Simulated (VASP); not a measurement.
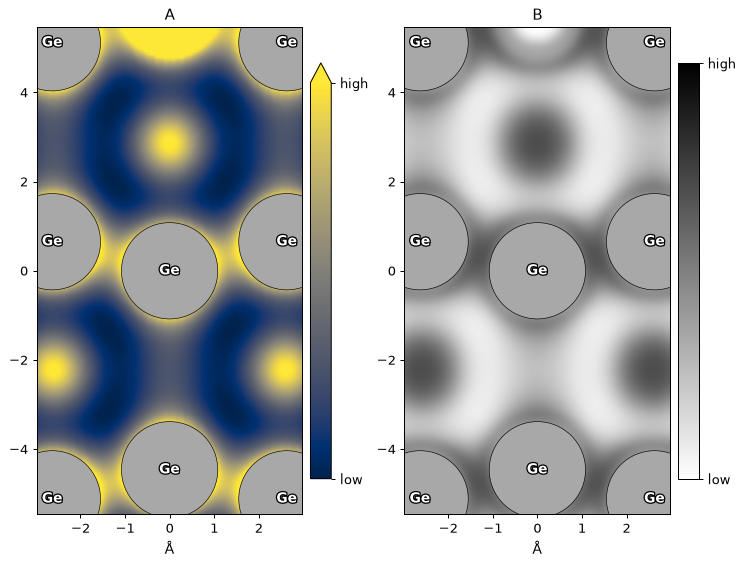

Ge: 2 fields on the (010) plane of the conventional cell, with unlabelled colour scales. Grey discs cover the atomic cores.

Space group Fmmm; a cell that goes back to a database of computed crystals (as listed there, or changed since), not necessarily the ambient phase.

Theory: Kohn-Sham DFT of a periodic cell, PBE, VASP PAW PBE potentials, gw, light in VASP 6.6.1.

The panels show electron localisation function and valence pseudo-density in some order. Assign them.

Answer. Panel A: valence pseudo-density. Panel B: electron localisation function. From the grid: Ge–Ge (2.71 Å): ρ is about 0.32 e/Å³ halfway; the ELF peaks at about 0.65 between the atoms.

Run time: the PBE single point behind this (4 atoms in its input) took 29 s of wall time on one MPI rank of Intel Xeon Platinum 8488C (Sapphire Rapids). The host was shared, so the time is rough.
